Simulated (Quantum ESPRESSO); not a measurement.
**TiOs: 7 runs along one coordinate**

System: TiOs (Pm-3m, 2 atoms in the cell).
Method: Kohn-Sham DFT of a periodic cell, PBE, SSSP 1.3 efficiency PBE, no spin polarisation (Quantum ESPRESSO 7.5).

The 7 runs differ only in the geometry, by an even scaling of the cell at fixed fractional positions. The structure derives from an entry of the Crystallography Open Database.

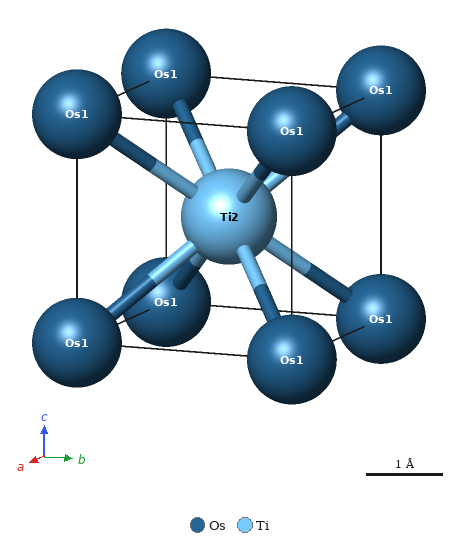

Figure 1. The structure of run 4 (ball-and-stick view of the cell of the calculation, seen slightly off an axis; atoms are numbered from 1 in the order of the input).

**Input of run 4**
```
&CONTROL
  calculation = 'scf'
  prefix = 'pwscf'
  outdir = './tmp'
  pseudo_dir = './pseudo'
  tprnfor = .true.
  tstress = .true.
  disk_io = 'nowf'
/
&SYSTEM
  ibrav = 0
  nat = 2
  ntyp = 2
  ecutwfc = 55
  ecutrho = 440
  nbnd = 21
  occupations = 'smearing'
  smearing = 'fd'
  degauss = 0.00367493
/
&ELECTRONS
  conv_thr = 4d-10
  electron_maxstep = 120
  mixing_beta = 0.5
/
ATOMIC_SPECIES
Os   190.2300 Os_pbe_v1.2.uspp.F.UPF
Ti    47.8670 ti_pbe_v1.4.uspp.F.UPF
CELL_PARAMETERS angstrom
   3.0800000000    0.0000000000    0.0000000000
   0.0000000000    3.0800000000    0.0000000000
   0.0000000000    0.0000000000    3.0800000000
ATOMIC_POSITIONS crystal
Os     0.0000000000    0.0000000000    0.0000000000
Ti     0.5000000000    0.5000000000    0.5000000000
K_POINTS automatic
9 9 9 0 0 0
```

Command:
```bash
OMP_NUM_THREADS=1 pw.x -in pw.in > pw.out
```

Run 6 differs from it as follows:
```diff
-   3.0800000000    0.0000000000    0.0000000000
-   0.0000000000    3.0800000000    0.0000000000
-   0.0000000000    0.0000000000    3.0800000000
+   3.1205309638    0.0000000000    0.0000000000
+   0.0000000000    3.1205309638    0.0000000000
+   0.0000000000    0.0000000000    3.1205309638
```

**Results, with one run withheld**

| run | volume per atom (Å³) | free energy per atom, from the lowest run given (meV) | pressure (GPa) |
| --- | --- | --- | --- |
| 1 | 13.733 | 68.70 | 21.74 |
| 2 | 14.025 | 35.13 | 14.96 |
| 3 | 14.317 | 13.26 | 8.89 |
| 4 | 14.609 | 1.90 | 3.44 |
| 5 | 14.901 | 0.00 | −1.49 |
| 6 | 15.193 | ? | ? |
| 7 | 15.486 | 20.94 | −9.93 |

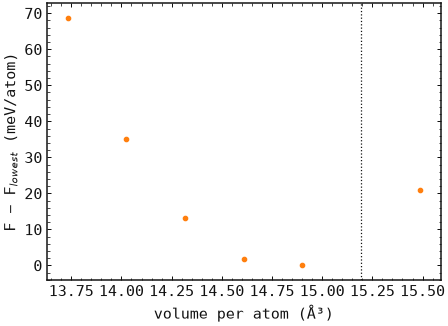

Figure 2. Free energy per atom of the runs given; the dotted line marks run 6.

Fit the runs given and predict run 6.

A cubic polynomial in V^(−2/3) (the Birch–Murnaghan form), fitted to the 6 runs given, misses them by under 0.01 meV per atom. With x = V^(−2/3) − 0.16823 Å⁻², it reads F = 5.2401 + 4563.1 x + 9.3109e+05 x² + 9.6925e+05 x³ (meV per atom). At run 6 it gives 6.61 meV per atom, and the run itself gives 6.62. The slope of the fit gives a pressure −dF/dV of −5.80 GPa there, and the run prints −5.91 GPa. The two needn't agree exactly: the fit is approximate, and the printed stress carries an error of its own. The fit has its minimum at 14.816 Å³ per atom, where V d²F/dV² gives 244 GPa: the bulk modulus at this level, since symmetry fixes the shape and the positions.

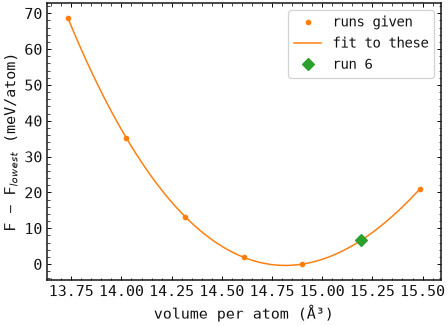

Figure 3. The fit and the withheld run.

**Some lines of the output (run 6)**
```
[...]
     total energy              =    -317.85751782 Ry
     total energy              =    -317.92073839 Ry
     total energy              =    -317.93215194 Ry
     total energy              =    -317.93235770 Ry
     total energy              =    -317.93221257 Ry
     total energy              =    -317.93228898 Ry
     total energy              =    -317.93228887 Ry
     total energy              =    -317.93228904 Ry
     total energy              =    -317.93228903 Ry
     the Fermi energy is    19.5656 ev
!    total energy              =    -317.93228904 Ry
     The total energy is F=E-TS. E is the sum of the following terms:
     Computing stress (Cartesian axis) and pressure
          total   stress  (Ry/bohr**3)                   (kbar)     P=      -59.14
```

Notes on the run: negative rho. Spin–orbit coupling is left out, which matters for Os.

Time and hardware: 7 timed runs behind this (PBE single point; inputs of 2 atoms) took 25 to 33 s of wall time each (median 28 s), on one thread of Arm Neoverse V2. The hosts were shared with other jobs, which can slow a run.
